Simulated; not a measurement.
## ZrSe2: one change and its effect

System: ZrSe2 (3 atoms in the cell).
Method of the first run: DFT, PBE, plane waves, PAW, Ueff = 4 eV on Zr d, no spin polarisation.

The structure derives from an entry of the Crystallography Open Database. Text and figures count atoms from 1; the logs count them from 0 in places.

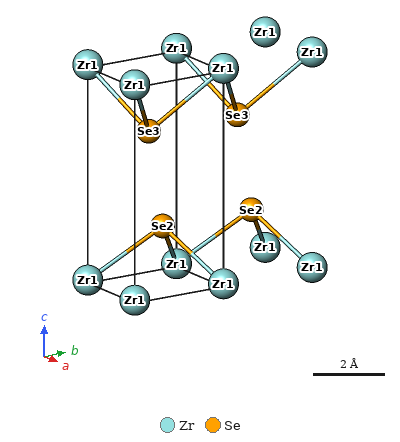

**Figure 1.** The structure (ball-and-stick view of the cell of the calculation, repeated 1 × 2 × 1, seen slightly off an axis; atoms are numbered from 1 in the order of the input).

### Input, the first run
```yaml
crystal:
  lattice:
    - [3.9222305751, 0.0, 0.0]
    - [-1.9611152875, 3.3967513175, 0.0]
    - [0.0, 0.0, 6.20878032]
  atoms:
    - { symbol: Zr, position: [0.0, 0.0, 0.0135370828] }
    - { symbol: Se, position: [0.3333333333, 0.6666666667, 0.2450760286] }
    - { symbol: Se, position: [0.6666666667, 0.3333333333, 0.7413868886] }
basis:
  ecutwfc: 420
kpoints:
  mp_grid: { grid: [12, 12, 6] }
hamiltonian:
  xc: pbe
  hubbard: { sites: [{ species: Zr, l: d, u_eff: 4.0 }], double_counting: fll }
scf:
  occupations: { method: gaussian, width: 0.05 }
output:
  forces: true
  eigenvalues: true
  stress: true
```

Launched with:
```bash
dft run input.yaml --threads 1 --pin off --max-ram 1331MiB --backend cpu --events-out ev --progress --plain --runs-dir out
```

Hardware: 1 thread of an x86-64 CPU, shared host.

### Output, shortened to warnings, some set-up lines, iterations and results (the first run)
```
Basis set: ecut = 420 eV, 1665 PW (Γ), exchange–correlation on 54×54×90 points (8 copies of the dense FFT grid, shifted against one another)
Symmetry: 6 space group operations
k-points: 100 of 864 (time reversal used)
Initial density: superposition of atomic densities (chi_scale 0.1, normalization cell, long waves of neutral atoms under a Hubbard term (reshape's long-wave potential 0.07 eV rms, cloud 2.95 Å wide))
[...]
SCF iter   1: F=—  HF=-15123.086710 eV  |F-HF|=—  |Δ(HF+E_count)|=         —  Δρ=4.69e-2  dr2=5.57e0  ethr=3.10e-3  ⟨swp⟩=6.0  Hψ=10407  notcnv=0
SCF iter   2: F=—  HF=-15122.388183 eV  |F-HF|=—  |Δ(HF+E_count)|=   6.99e-1  Δρ=2.20e-2  dr2=6.12e-1  ethr=3.10e-3  ⟨swp⟩=2.8  Hψ=4302  notcnv=0  defer=90
SCF iter   3: F=—  HF=-15122.335448 eV  |F-HF|=—  |Δ(HF+E_count)|=   5.27e-2  Δρ=1.10e-2  dr2=1.20e-1  ethr=1.39e-3  ⟨swp⟩=2.0  Hψ=3618  notcnv=0  defer=90
SCF iter   4: F=—  HF=-15122.344220 eV  |F-HF|=—  |Δ(HF+E_count)|=   8.77e-3  Δρ=2.53e-3  dr2=7.35e-3  ethr=2.72e-4  ⟨swp⟩=3.0  Hψ=4371  notcnv=0  defer=90
SCF iter   5: F=—  HF=-15122.345157 eV  |F-HF|=—  |Δ(HF+E_count)|=   9.37e-4  Δρ=1.10e-3  dr2=1.35e-3  ethr=1.67e-5  ⟨swp⟩=2.0  Hψ=4719  notcnv=0  defer=90
SCF iter   6: F=—  HF=-15122.346197 eV  |F-HF|=—  |Δ(HF+E_count)|=   1.04e-3  Δρ=3.25e-4  dr2=1.30e-4  ethr=3.06e-6  ⟨swp⟩=2.8  Hψ=4351  notcnv=0  defer=90
SCF iter   7: F=—  HF=-15122.346424 eV  |F-HF|=—  |Δ(HF+E_count)|=   2.28e-4  Δρ=7.70e-5  dr2=6.58e-6  ethr=2.96e-7  ⟨swp⟩=2.0  Hψ=3419  notcnv=0  defer=90
SCF iter   8: F=—  HF=-15122.346441 eV  |F-HF|=—  |Δ(HF+E_count)|=   1.66e-5  Δρ=2.28e-5  dr2=8.97e-7  ethr=1.49e-8  ⟨swp⟩=2.0  Hψ=4711  notcnv=0  defer=89
SCF iter   9: F=—  HF=-15122.346442 eV  |F-HF|=—  |Δ(HF+E_count)|=   8.93e-7  Δρ=1.13e-5  dr2=2.12e-7  ethr=2.04e-9  ⟨swp⟩=2.0  Hψ=4712  notcnv=0  defer=89
SCF iter  10: F=-15122.346442 eV  HF=-15122.346442 eV  |F-HF|=4.40e-8  |Δ(HF+E_count)|=   2.17e-7  Δρ=4.85e-6  dr2=2.83e-8  ethr=2.27e-10  ⟨swp⟩=9.5  Hψ=11947  notcnv=0
SCF 1 converged in 10 iterations: F = -15122.346442 eV  dr2 = 2.83e-8
SCF converged after 10 iterations
Free energy (F): -15122.346442 eV
Harris-Foulkes:  -15122.346442 eV  (|F-HF|=4.40e-8)
Internal energy: -15122.346442 eV  (E = F + TS)
E sigma→0 (E₀):  -15122.346442 eV
Fermi energy:    8.647991 eV
--- Per-component energies (eV) ---
  E_band       = -929.828604
  E_kinetic    = 566.956201
  E_local      = -6016.032536  (includes V_loc(G=0)·N_el)
  E_nonlocal   = -1115.261529
  E_hartree    = 2829.706900
  E_xc         = -370.351799
  E_vxc        = -387.418696  (∫ρ·V_xc dr)
  E_hubbard    = 3.332086  (on-site DFT+U / exact-exchange correction)
  E_vhub       = 1.890989  (the Hubbard potential's part of the band-sum identity)
  E_paw        = -6774.569164  (= ΣΔE_a)
  E_vpaw       = 360.622875  (= ΣTr[D̂ρ^β])
  E_aug_tail   = -0.001166  (compensation charges beyond the density's cutoff)
  E_ewald      = -4246.125435
  E_smearing   = -0.000000  (= −TS)
  E_closure    = -0.000000  (closes the sum)
  Σ components = -15122.346442   (vs F -15122.346442, Δ=0.00e0)
--- Forces (eV/Å), atoms counted from 1 ---
  atom   1  Zr    -0.00000000    -0.00000000    -1.56888498
  atom   2  Se     0.00000000     0.00000000     0.62769198
  atom   3  Se     0.00000000     0.00000000     0.94120517
  max |Σ_I F_I| component: 1.22e-5 eV/Å
--- Stress (GPa, compression-positive) ---
       -0.167749       0.000000      -0.000000
        0.000000      -0.167749      -0.000000
       -0.000000      -0.000000       0.101817
  P = ⅓ Tr σ = -0.0779 GPa (-0.779 kbar)
Occupation matrices written to [file]
```

The second run used a changed input.

### The two runs side by side

```tsv
quantity	the first run	the second run
outcome	converged	converged
free energy per atom (eV)	−5040.7821	−5041.9675
gap on the mesh (eV)	1.22	0.52
pressure (GPa)	−0.08	−3.20
largest force (eV/Å)	1.569	1.275
SCF iterations	10	7
irreducible k-points	100	100
plane waves at Γ	1665	1665
wall time (shared host)	59 s	30 s
```

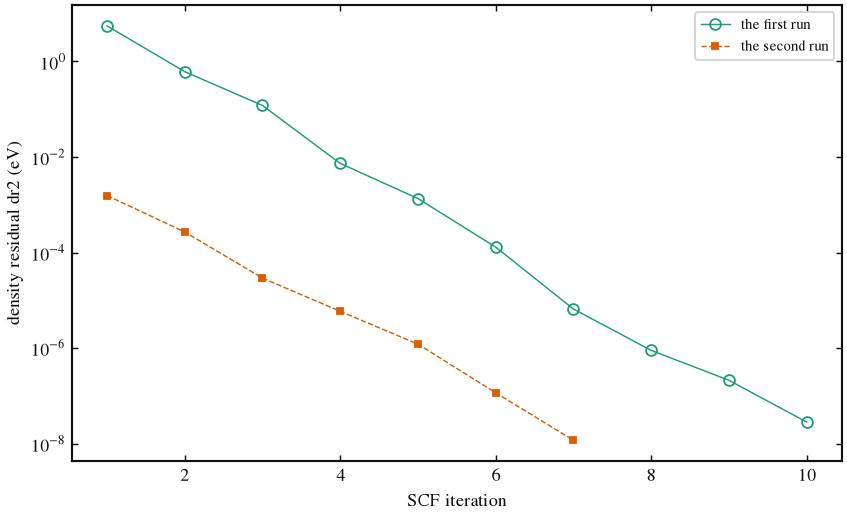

**Figure 2.** Convergence of the two runs: density residual dr2 against the SCF iteration. The first run takes 10 iterations in all, and the second run takes 7.

What was changed in the input?

The change (lines with − go, lines with + come):
```diff
-  hubbard: { sites: [{ species: Zr, l: d, u_eff: 4.0 }], double_counting: fll }
```

The total energies belong to different models, so their difference says nothing on which is more stable or more accurate. The gap on the mesh goes from 1.22 to 0.52 eV. The pressure goes from −0.08 to −3.20 GPa. The largest force goes from 1.569 to 1.275 eV/Å. U penalises partly filled orbitals: filled states of the shell move down and empty ones up, so the larger U gives the wider gap. The SCF takes 7 iterations against 10. The two runs start from different initial densities, which also moves the count.

### Output, shortened to warnings, some set-up lines, iterations and results (the second run)
```
Basis set: ecut = 420 eV, 1665 PW (Γ), exchange–correlation on 54×54×90 points (8 copies of the dense FFT grid, shifted against one another)
Symmetry: 6 space group operations
k-points: 100 of 864 (time reversal used)
Initial density: superposition of atomic densities (neutral atoms: chi_scale 0, normalization atom), corrected by the library's trained network
[...]
SCF iter   1: F=—  HF=-15125.902166 eV  |F-HF|=—  |Δ(HF+E_count)|=         —  Δρ=1.38e-3  dr2=1.56e-3  ethr=1.77e-3  ⟨swp⟩=5.8  Hψ=10080  notcnv=0
SCF iter   2: F=—  HF=-15125.902323 eV  |F-HF|=—  |Δ(HF+E_count)|=   1.58e-4  Δρ=7.04e-4  dr2=2.70e-4  ethr=3.54e-6  ⟨swp⟩=2.2  Hψ=5662  notcnv=0
SCF iter   3: F=—  HF=-15125.902484 eV  |F-HF|=—  |Δ(HF+E_count)|=   1.60e-4  Δρ=2.22e-4  dr2=2.92e-5  ethr=6.13e-7  ⟨swp⟩=2.8  Hψ=4649  notcnv=0
SCF iter   4: F=—  HF=-15125.902516 eV  |F-HF|=—  |Δ(HF+E_count)|=   3.24e-5  Δρ=7.22e-5  dr2=5.90e-6  ethr=6.63e-8  ⟨swp⟩=2.0  Hψ=4700  notcnv=0
SCF iter   5: F=—  HF=-15125.902518 eV  |F-HF|=—  |Δ(HF+E_count)|=   2.04e-6  Δρ=3.11e-5  dr2=1.21e-6  ethr=1.34e-8  ⟨swp⟩=2.0  Hψ=4700  notcnv=0
SCF iter   6: F=—  HF=-15125.902519 eV  |F-HF|=—  |Δ(HF+E_count)|=   7.40e-7  Δρ=8.71e-6  dr2=1.16e-7  ethr=2.76e-9  ⟨swp⟩=2.0  Hψ=4700  notcnv=0
SCF iter   7: F=-15125.902519 eV  HF=-15125.902519 eV  |F-HF|=6.20e-9  |Δ(HF+E_count)|=   8.05e-8  Δρ=2.68e-6  dr2=1.18e-8  ethr=2.27e-10  ⟨swp⟩=4.0  Hψ=9446  notcnv=0
SCF 1 converged in 7 iterations: F = -15125.902519 eV  dr2 = 1.18e-8
SCF converged after 7 iterations
Free energy (F): -15125.902519 eV
Harris-Foulkes:  -15125.902519 eV  (|F-HF|=6.20e-9)
Internal energy: -15125.902519 eV  (E = F + TS)
E sigma→0 (E₀):  -15125.902519 eV
Fermi energy:    8.109330 eV
--- Per-component energies (eV) ---
  E_band       = -934.907445
  E_kinetic    = 566.145092
  E_local      = -6014.244488  (includes V_loc(G=0)·N_el)
  E_nonlocal   = -1113.756651
  E_hartree    = 2827.131695
  E_xc         = -369.530362
  E_vxc        = -386.425468  (∫ρ·V_xc dr)
  E_paw        = -6775.521204  (= ΣΔE_a)
  E_vpaw       = 359.112225  (= ΣTr[D̂ρ^β])
  E_aug_tail   = -0.001166  (compensation charges beyond the density's cutoff)
  E_ewald      = -4246.125435
  E_smearing   = -0.000000  (= −TS)
  E_closure    = -0.000000  (closes the sum)
  Σ components = -15125.902519   (vs F -15125.902519, Δ=0.00e0)
--- Forces (eV/Å), atoms counted from 1 ---
  atom   1  Zr    -0.00000000    -0.00000000    -1.27509055
  atom   2  Se     0.00000000    -0.00000000     0.27332413
  atom   3  Se     0.00000000     0.00000000     1.00175738
  max |Σ_I F_I| component: 9.03e-6 eV/Å
--- Stress (GPa, compression-positive) ---
       -4.098276       0.000000      -0.000000
        0.000000      -4.098276      -0.000000
       -0.000000      -0.000000      -1.399614
  P = ⅓ Tr σ = -3.1987 GPa (-31.987 kbar)
```
